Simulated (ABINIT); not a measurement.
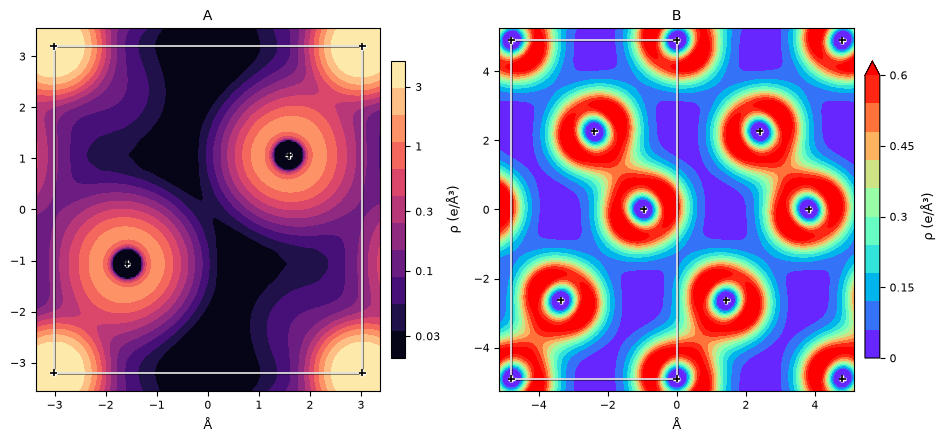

The valence electron density of 2 systems, each on a plane through atoms (crosses mark nuclei in the plane).

Method: ABINIT 10.8.3, Kohn-Sham DFT of a periodic cell, rPW86PBE, JTH PAW PBE v2.0.

System 1: ZrS2, the (110) plane of the conventional cell. Space group P-3m1; a cell that goes back to a database of computed crystals (as listed there, or changed since), not necessarily the ambient phase; not relaxed (largest force 0.3 eV/Å); computed pressure about 3 GPa in this cell.

```
CELL_PARAMETERS angstrom
3.69138 0.00000 0.00000
-1.84569 3.19683 0.00000
0.00000 0.00000 6.04108
ATOMIC_POSITIONS crystal
Zr 0.00000 0.00000 0.00000
S 0.33333 0.66667 0.23791
S 0.66667 0.33333 0.76209
```

System 2: I, the (100) plane of the conventional cell. Space group Cmce; not relaxed (largest force 1.3 eV/Å); computed pressure about 3 GPa in this cell.

### Match each panel to its system.

Panel A is system 1, ZrS2: the plane holds Zr and S. Zr–S (2.57 Å): ρ at the midpoint is about 0.43 e/Å³. Panel B is system 2, I: the plane holds I. I–I (2.68 Å): the density is about 0.51 e/Å³ at the midpoint.

Of two timed runs behind this (rPW86PBE band structure; inputs of 3 to 4 atoms), the shorter took 77 s of wall time and the longer 2.4 min, on one thread of Arm Neoverse V2. Launch command: `abinit run.abi > log 2>&1`. The hosts were shared, so the times are rough.
